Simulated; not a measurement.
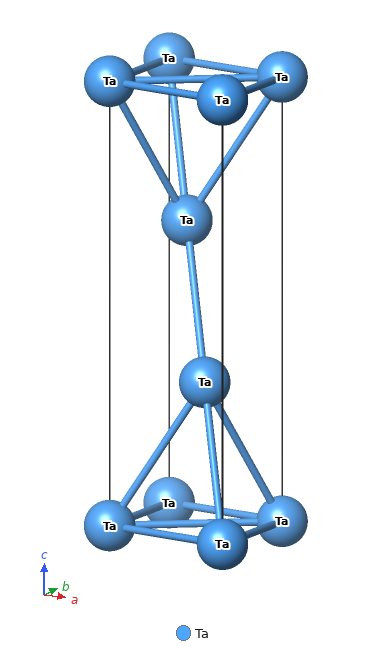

Drawn in the ball-and-stick manner and seen slightly off an axis. Lines trace the edges of the conventional unit cell.

Unit-cell dimensions: a = 2.94 Å, b = 2.94 Å, c = 7.53 Å, α = 90.00°, β = 90.00°, γ = 120.00°.

Bond cut-offs: Ta–Ta up to 3.29 Å (cut-off distances).

How many atoms belong to the cell?

Answer. 3 (tantalum), counting shared atoms by their share.

Which Bravais lattice does it have?

Answer. Rhombohedral (trigonal R) lattice; the crystal system is trigonal.

Determine the space group.

Answer. R-3m (No. 166), with Ta on 3a.

How do the bonded atoms link up through the crystal?

Answer. The bonds build a three-dimensional framework.

Its origin is a structure as deposited in the Crystallography Open Database. The cell was then strained or its atoms displaced on purpose. An electronic-structure calculation with the program was run on it.

At this level of theory the cell isn't at rest (stretched, at -6 GPa), so its distances can differ from those at equilibrium, the more so the softer the solid.

Time and hardware: the run behind this needed 4.2 s of wall time on one thread of Intel Xeon Platinum 8488C (Sapphire Rapids), with a peak memory of 0.42 GiB. The host was shared with other jobs. The program was a development build.
